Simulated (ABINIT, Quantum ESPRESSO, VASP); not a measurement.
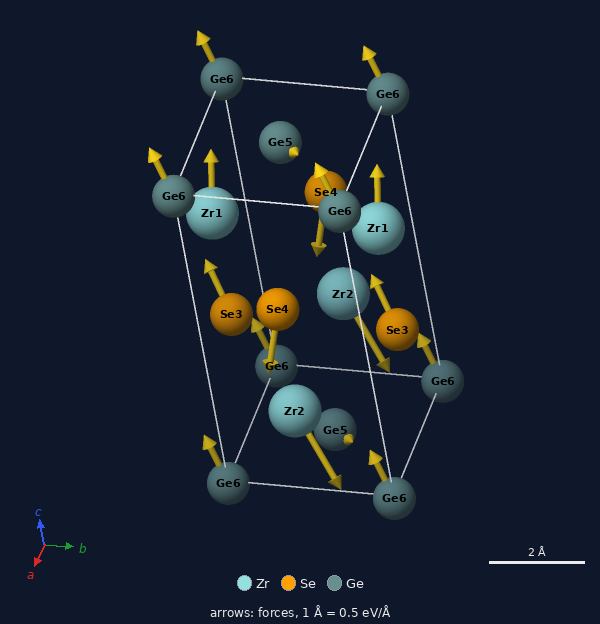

ZrGeSe (6 atoms) with its atoms moved off their places at random, by some hundredths of an ångström. The arrows are the forces from ABINIT (JTH PAW PBE v2.0). The parent cell is a structure as deposited in the Crystallography Open Database.

```
Zr Se Ge
1.0
     3.69000    0.00000    0.00000
     0.00000    3.69000    0.00000
     0.00000    0.00000    8.24000
Zr Se Ge
2 2 2
Direct
  0.50767 0.00408 0.73109
  0.99086 0.48894 0.26524
  0.50095 0.00030 0.37548
  0.99831 0.50547 0.62299
  0.49574 0.49863 0.99875
  0.00486 0.00180 0.99296
```

The same cell was run in three programs or potential sets. Alike in all runs: functional PBE; k mesh 7 × 7 × 4 on the run's cell of 6 atoms; occupations fermi-dirac, width 0.05 eV; no spin polarisation; no spin-orbit coupling. The table gives the size of the force on four of the six atoms, with the net force on the cell removed.

| program | force on Zr1 (eV/Å) | force on Zr2 (eV/Å) | force on Se3 (eV/Å) | force on Se4 (eV/Å) |
| --- | --- | --- | --- | --- |
| ABINIT (JTH PAW PBE v2.0) | 0.424 | 0.708 | 0.440 | 0.528 |
| Quantum ESPRESSO (SSSP 1.3 efficiency) | 0.432 | 0.715 | 0.435 | 0.521 |
| VASP (PBE potentials, release 64 Zr_sv, Se, Ge_d) | ? | ? | ? | ? |

What does VASP (PBE potentials, release 64 Zr_sv, Se, Ge_d) give?

0.431 eV/Å on Zr1, 0.716 eV/Å on Zr2, 0.438 eV/Å on Se3 and 0.523 eV/Å on Se4. The medians of the other rows are 0.428, 0.712, 0.437, 0.525 eV/Å.

How well do the programs agree?

The force on Zr2, the largest, spans 0.708 to 0.716 eV/Å. Against the median force vectors, the rows deviate by 0.002 eV/Å rms as a rule, and ABINIT (JTH PAW PBE v2.0) most, by 0.006 eV/Å. With one functional throughout, the spread comes from potentials, basis sets and numerical settings. Deviations count direction as well as size.

Wall times with 6 atoms in the input: PBE single point in Quantum ESPRESSO, 9.7 min on one thread of Arm Neoverse V1. Each time covers all that its run computed. The hosts were shared with other jobs, which can slow a run. Quantum ESPRESSO was version 7.5.
